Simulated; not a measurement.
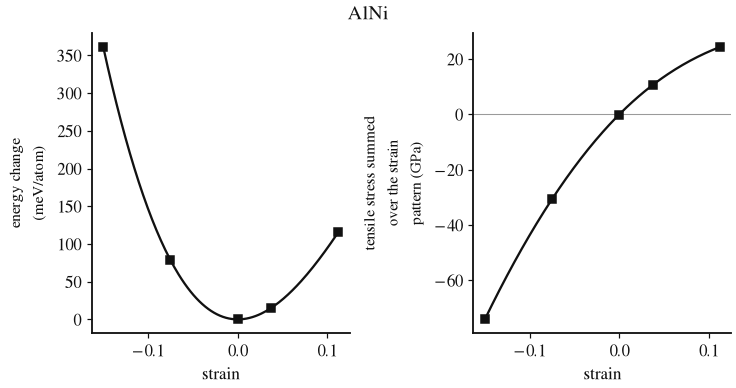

Plotted: energy change and tensile stress summed over the strain pattern against strain for AlNi, space group P4/mmm (No. 123).

Starting cell:
```xyz
2
Lattice="2.0224 -2.0222 0.0000 2.0224 2.0222 0.0000 0.0000 0.0000 2.8700" Properties=species:S:1:pos:R:3 pbc="T T T"
Al    0.0000    0.0000    0.0000
Ni    2.0224    0.0000    1.4350
```

Method: homogeneous strain of a crystal along one Voigt pattern with engineering shear, fractional coordinates fixed, by plane-wave density functional theory with PAW datasets, free energies less that of the undisturbed cell; scalar-relativistic. Level: r2SCAN, no spin polarisation.

- wave cutoff: 500 eV
- k mesh: 20×20×20
- occupations: Gaussian
- smearing width: 0.15 eV
- k shift: (0, 0, 0) (mesh steps)
- start: relaxed
- strain pattern: (0, 1, 0, 0, 0, 0) (xx yy zz yz xz xy with engineering shear)

Is the given structure stable along this path?

Answer. Yes: the energy rises on both sides of the starting structure, which is therefore a minimum along this path.

How does the tensile stress summed over the strain pattern vary with strain?

Answer. It rises from −74.1 GPa at strain −0.1500 to 24.3 GPa at 0.1125, and changes sign near 0.000.

Caveats: no spin polarisation, a magnetic state may lie lower.

Timing: 5 of the runs behind this (r2SCAN single point; inputs of 2 atoms) took 2.9 to 4 min of wall time each (median 3.4 min), on one thread of AMD EPYC (Zen 3). Launch command: `dft run input.yaml --threads 1 --pin off --max-ram 2560MiB --backend cpu --events-out ev --progress --plain --runs-dir out`. The hosts were shared, and the program was a development build.
